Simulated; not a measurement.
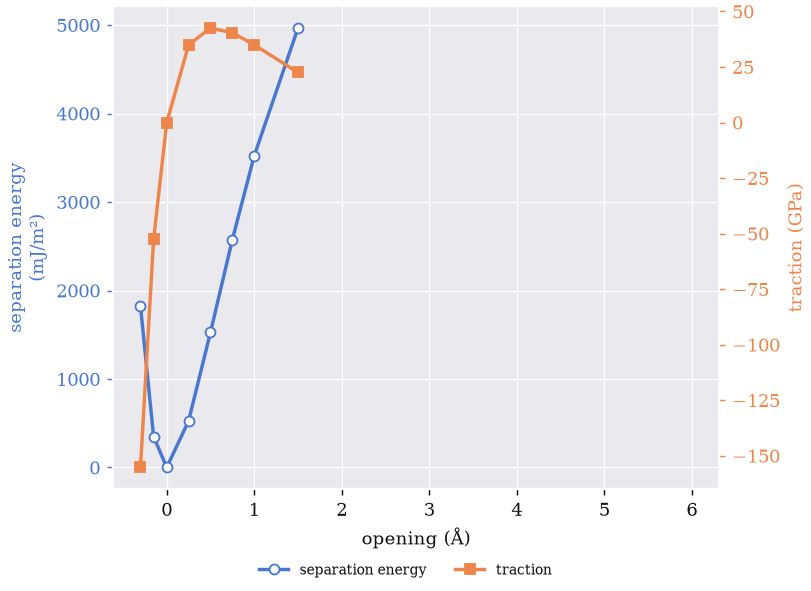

The picture above shows the separation energy and traction against opening for AlGa₃N₄, space group Pm (No. 6).

The given structure:
```
CELL_PARAMETERS angstrom
0.00000 -3.16498 0.00000
0.00359 0.00000 -5.47849
10.28470 0.00000 0.00024
ATOMIC_POSITIONS crystal
Al 0.50000 0.33264 0.84565
Al 0.50000 0.33264 0.34565
Ga 0.50000 0.66508 0.09491
Ga 0.50000 0.66508 0.59491
Ga 0.00000 0.16844 0.09486
Ga 0.00000 0.16844 0.59486
Ga 0.00000 0.83382 0.34528
Ga 0.00000 0.83382 0.84528
N 0.50000 0.65990 0.90518
N 0.50000 0.65990 0.40518
N 0.00000 0.17362 0.90417
N 0.00000 0.17362 0.40417
N 0.00000 0.83378 0.15557
N 0.00000 0.83378 0.65557
N 0.50000 0.33270 0.16097
N 0.50000 0.33270 0.66097
```

Method: rigid opening of a crystal across a plane by lengthening cell vector c along the normal, one cut a cell, unrelaxed, by plane-wave density functional theory with PAW datasets, free energies less that of the undisturbed cell; scalar-relativistic. Level: PBEsol, no spin polarisation.

wave cutoff 420 eV; k mesh 8×5×3; occupations Gaussian; smearing width 0.05 eV; k shift (0, 0, 0) (mesh steps); start relaxed; height of the cut 0 (fraction of cell vector c).

The points at opening 2.00 Å, 3.00 Å, 4.50 Å and 6.00 Å are left out of the plot. What values does the calculation give there?

```tsv
opening (Å)	separation energy (mJ/m²)	traction (GPa)
2.00	5828.9	13
3.00	6484.8	2
4.50	6631.0	0
6.00	6673.1	0
```

Keep in mind: gap closes along the scan on a mesh chosen for the insulator; odd k mesh can miss points on the zone edge.

Cost: 12 of the runs behind this (PBEsol single point; inputs of 16 atoms) took 27 s to 1.7 min of wall time each (median 37 s), on 2 threads of Arm Neoverse V2. Launch command: `dft run input.yaml --threads 2 --pin off --max-ram 5120MiB --backend cpu --events-out ev --progress --plain --runs-dir out`. The hosts were shared, so the times are rough. The program was a development build.
